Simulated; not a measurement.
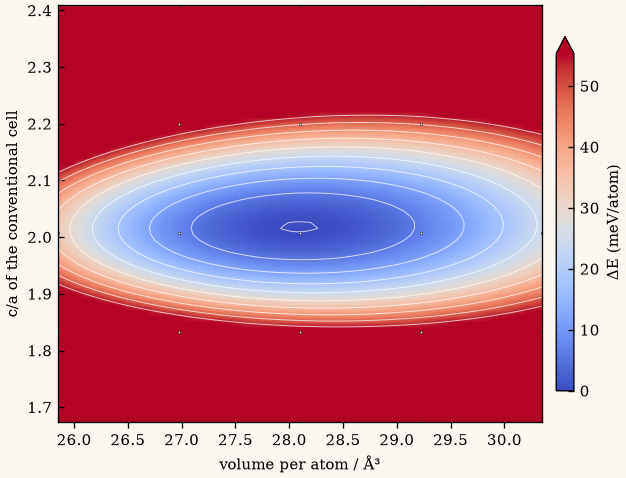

InSb (P4/mmm, No. 123; 2 atoms in the cell). The energy is mapped over volume and the cell's shape. The first coordinate is: volume per atom; the second: c/a of the conventional cell. Nothing is relaxed (symmetry fixes all fractional coordinates). Grid: 5 × 5 points. Points are written as (first, second). Energies: meV/atom, counted from the lowest grid point. The calculation used an electronic-structure code, DFT PBEsol, scalar-relativistic, plane waves, PAW. Settings: cutoff 420 eV, k-mesh 16×16×8 in the order of the run's cell vectors, gaussian smearing 0.15 eV, no spin polarisation.

The picture shows a smooth colour map with a few white contour lines, dots at the grid points, one colour for all values above the top of the scale. Between grid points the surface is interpolated.

### Estimate the position of the minimum and the force constants in these coordinates.

The interpolated minimum is at volume per atom ≈ 28.10 Å³, c/a of the conventional cell ≈ 2.008. The curvatures there are about 0.023 eV/(Å³)² and 6.4 eV, with a cross term of about −0.01 eV/Å³ (per cell of 2 atoms). Round the minimum the two coordinates are nearly uncoupled.

PAW datasets: the set soft_1.

The run behind this (2 atoms in its input) took 5.4 min of wall time on one thread of AMD EPYC 7R43 (Zen 3). Command: `dft run input.yaml --threads 1 --pin off --max-ram 2048MiB --backend cpu --events-out ev --progress --plain --runs-dir out`. The host was shared, and the program was a development build.
